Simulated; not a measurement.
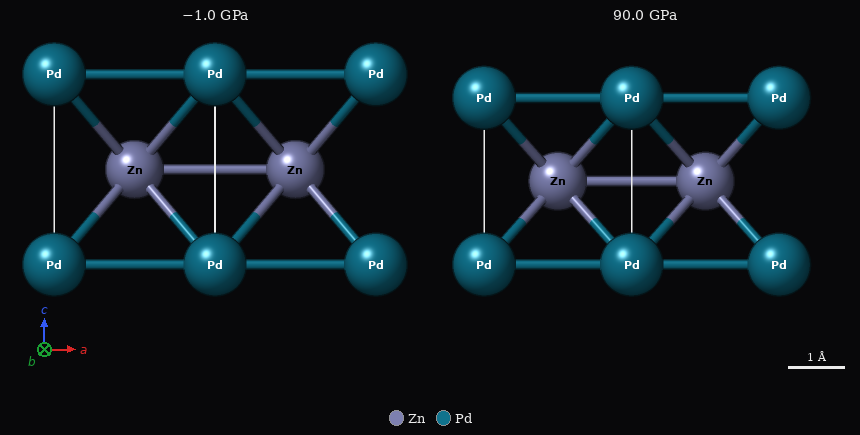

Solid ZnPd (set up in P4/mmm), relaxed (cell and atoms) at several target pressures. The picture shows the first and the last member. The picture is a ball-and-stick view of the cell of the calculation, repeated 2 × 1 × 1 with one cell outlined, seen along the b axis.

Computed with an electronic-structure code: DFT PBE, scalar-relativistic, plane waves, PAW. Settings: plane-wave cutoff 420 eV; k-point mesh 14 × 14 × 12 at −1.0 to 25.0, 16 × 16 × 14 at 50.0 and 90.0 GPa; occupations gaussian; smearing width 0.1 eV; no spin polarisation; cell and atoms relaxed; force threshold 0.008 eV/Å.

| pressure (GPa) | volume (Å³/atom) | a (Å) | c (Å) |
| --- | --- | --- | --- |
| −1.0 | 14.530 | 2.907 | 3.439 |
| 0.0 | 14.432 | 2.901 | 3.430 |
| 1.0 | 14.337 | 2.895 | 3.420 |
| 4.0 | 14.054 | 2.877 | 3.396 |
| 12.0 | 13.440 | 2.840 | 3.334 |
| 25.0 | 12.699 | 2.792 | 3.258 |
| 50.0 | ? | ? | ? |
| 90.0 | 10.712 | 2.666 | 3.015 |

Question: One row is withheld. What does the calculation give there?

Answer: Murnaghan's form V = V₀(1 + B′P/B₀)^(−1/B′), with V₀ = 14.432 Å³ from the row at zero pressure, fits the other rows with B₀ = 144 GPa and B′ = 4.48 (largest miss 0.006 Å³). At 50.0 GPa it gives 14.432 × (1 + 4.48 × 50.0/144)^(−1/4.48) = 11.705 Å³ per atom. The calculation gives 11.719 Å³/atom (a = 2.737 Å, c = 3.128 Å). The estimate is 0.014 Å³/atom too low. From the first member to the last: Pd–Zn 2.680 → 2.414 Å, Pd–Pd 2.907 → 2.666 Å, Zn–Zn 2.907 → 2.666 Å.

The whole series:

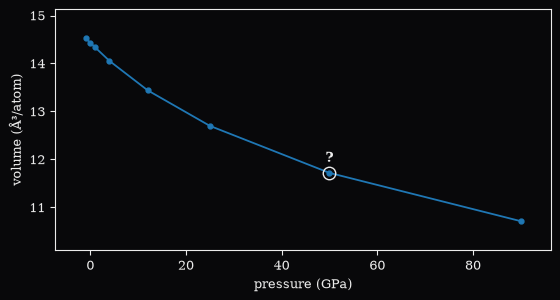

Cost: 8 of the runs behind this (inputs of 2 atoms) took 27 to 74 s of wall time each (median 41 s), on one thread (processor not recorded). For example: PBE cell relaxation, 46 s. Launch command of the longest: `dft run input.yaml --threads 1 --pin off --max-ram 1331MiB --backend cpu --events-out ev --progress --plain --runs-dir out`. The program was a development build.
